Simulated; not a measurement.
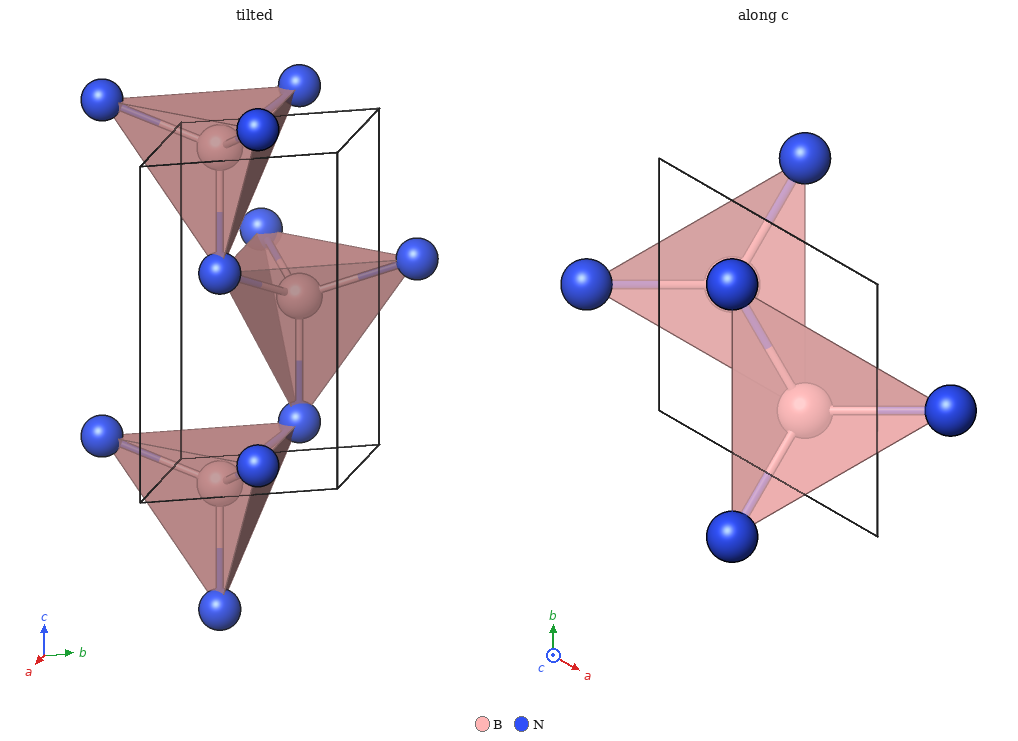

The crystal in a polyhedral representation, seen slightly off an axis and along the c axis. Atoms at the boundary of the simulation cell (the box) are drawn once for each face, edge or corner they touch. Some atoms of the next cells are drawn as well.

This input was run:
```yaml
crystal:
  lattice:
    - [2.5044166007, 0.0, 0.0]
    - [-1.2522083004, 2.1688883979, 0.0]
    - [0.0, 0.0, 4.1442624951]
  atoms:
    - { symbol: B, position: [0.6666666667, 0.3333333333, 0.9995684048] }
    - { symbol: B, position: [0.3333333333, 0.6666666667, 0.4995684048] }
    - { symbol: "N", position: [0.6666666667, 0.3333333333, 0.6254315952] }
    - { symbol: "N", position: [0.3333333333, 0.6666666667, 0.1254315952] }
basis:
  ecutwfc: 420
kpoints:
  mp_grid: { grid: [12, 12, 6] }
hamiltonian:
  xc: pbesol
scf:
  occupations: { method: fixed }
output:
  eigenvalues: true
phonons:
  method: dfpt
  dielectric: true
  rigid_motions: translations
  eigenvectors: true
```
Run as:
```sh
dft run input.yaml --threads 1 --pin off --max-ram 3072MiB --backend cpu --events-out ev --progress --plain --runs-dir out
```

Level of theory and settings: unnamed code, DFT PBEsol, scalar-relativistic, plane waves, PAW, an energy cutoff of 420 eV, k-mesh 12×12×6, no spin polarisation.

Q: What does the calculation say: metal or gapped?

A: An insulator at this level, with a gap of 4.86 eV on the k-mesh (the true edges may lie between mesh points, so the gap can be somewhat smaller).

Q: What is the electronic dielectric constant?

A: ε∞ averages 4.6.

The cell started as a structure listed in the Materials Project. The cell was then strained or its atoms displaced on purpose. It was run through an electronic-structure code as a DFT input.

Cost: a run of the PBEsol phonon calculation behind this needed 73 s on one thread of Arm Neoverse V2, with a peak memory of 0.58 GiB. The host was shared, so the time is rough. The program was a development build.
